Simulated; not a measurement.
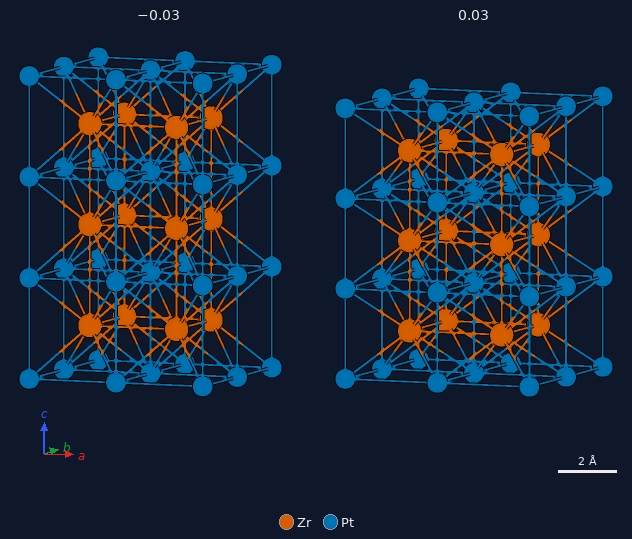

Crystalline ZrPt (set up in Pm-3m), under biaxial strain in the a–b plane (c relaxed, atoms fixed by symmetry), with energies (extrapolated to zero smearing) counted from the relaxed crystal, which is the row at zero. The picture shows the first and the last member. Style: ball-and-stick. Shown: the cell of the calculation, repeated 2 × 2 × 3 with one cell outlined, slightly off an axis.

Computed with an electronic-structure code: DFT PBE, scalar-relativistic, plane waves, PAW. Settings: plane-wave cutoff 420 eV; k-point mesh 12 × 12 × 12; occupations gaussian; smearing width 0.1 eV; no spin polarisation; force threshold 0.008 eV/Å.

```csv
strain,energy (meV/atom),a (Å),c (Å)
−0.03,−0.35,3.254,3.542
−0.02,−2.21,3.288,3.485
−0.01,?,?,?
0.0,0.00,3.355,3.355
0.01,−0.78,3.388,3.288
0.02,−0.23,3.422,3.231
0.03,1.99,3.455,3.163
```

Question: Estimate the missing row from the others, and compare with the calculation.

Answer: A parabola through three neighbouring rows (−0.03, −0.02, 0.0) gives, with Lagrange weights, (−0.3333)(−0.35) + (1.0000)(−2.21) + (0.3333)(0.00) = −2.09 meV/atom. The calculation gives −1.53 meV/atom (a = 3.321 Å, c = 3.427 Å). The estimate is 0.56 meV/atom too low. The miss is large: three rows don't fix the curve here, or the series isn't smooth. Both neighbours of the unstrained cell lie lower, so it is unstable to this strain at this level. From the first member to the last: Pt–Pt 3.542 → 3.163 Å, Zr–Zr 3.542 → 3.163 Å, Pt–Pt 3.254 → 3.455 Å.

The whole series:

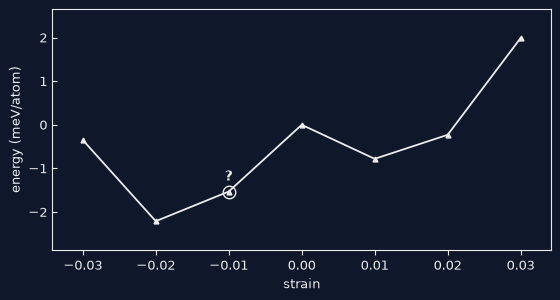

Wall-clock times with 2 atoms in the input, where recorded: PBE single point, 2.5 s; PBE cell relaxation (6 runs), 15 to 19 s each. They ran on one thread (processor not recorded). This isn't a like-for-like benchmark. The program was a development build.
